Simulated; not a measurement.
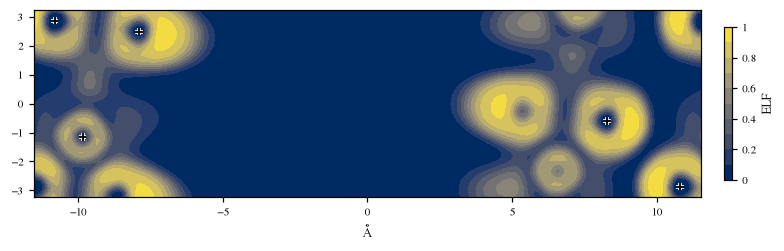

The electron localisation function on a plane through atoms (crosses mark nuclei in the plane).

These are results of DFT LDA, scalar-relativistic, plane waves, PAW, not measurements.

Candidates:
A. C, a = 2.46 Å, b = 2.46 Å, c = 8.41 Å, α = 90.00°, β = 90.00°, γ = 120.00°. Space group P6₃/mmc; a point of a scan over the structure, not its minimum; changed on purpose from its base cell (mode 21 frozen in at +0.012 Å, strain +e along z and -e/2 along x and y +0.0233); not relaxed (largest force 0.8 eV/Å); PAW files of the earlier set (soft_1).
B. Si, a = 3.80 Å, b = 3.80 Å, c = 6.29 Å, α = 90.00°, β = 90.00°, γ = 120.00°. Space group P6₃/mmc; a cell that goes back to a database of computed crystals (as listed there, or changed since), not necessarily the ambient phase; PAW files of the earlier set (soft_1).
C. WS2, a = 3.34 Å, b = 3.34 Å, c = 22.10 Å, α = 90.00°, β = 90.00°, γ = 120.00°. Space group P-3m1; a point of a scan over the structure, not its minimum; a cell that goes back to a database of computed crystals (as listed there, or changed since), not necessarily the ambient phase; computed pressure about −5 GPa in this cell; PAW files of the earlier set (soft_1).

Question: Which candidate gave the map?

Answer: Candidate C: WS2 on the (111) plane of the conventional cell, which holds W and S.

Wall time of the runs: LDA single point (2 runs, 6 to 8 atoms), 5.3 to 20 s each; LDA cell relaxation (4 atoms), 19 s. They ran on 2 threads of Arm Neoverse N1. Launch command: `dft run input.yaml --threads 2 --pin off --max-ram 4096MiB --backend cpu --events-out ev --progress --plain --runs-dir out`. This isn't a like-for-like benchmark. The hosts were shared, and the program was a development build.
